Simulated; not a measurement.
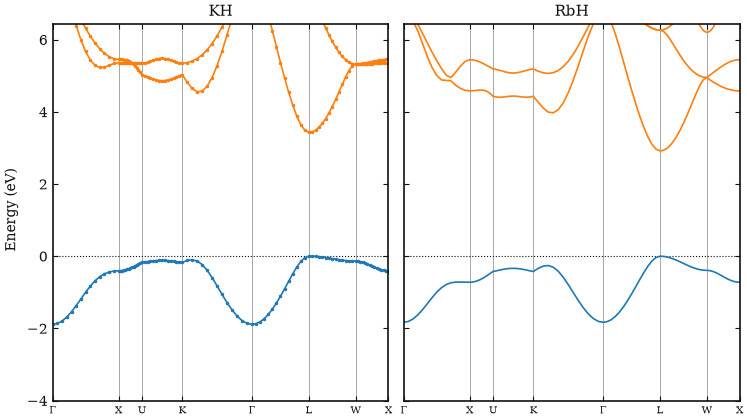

Band structures of two compounds with space group Fm-3m and 2 atoms in the cell that differ in one element, each in its own cell. Zero is the valence-band top, or the Fermi level for a metal. Method: DFT, PBE, all-electron LAPW, scalar-relativistic, no spin polarisation.

What does putting Rb in place of K do to the gap?

Answer. Gaps along the path: KH 3.43 eV (direct), at 23.1 Å³ per atom; RbH 2.92 eV (direct), at 27.5 Å³ per atom. Going from K to the heavier Rb narrows the gap by 0.52 eV.

Of two timed runs behind this, the shorter took 2.3 s of wall time and the longer 4.5 s, on one thread of Intel Xeon 6975P-C (Granite Rapids) or Intel Xeon Platinum 8488C (Sapphire Rapids). Shared hosts; development build.
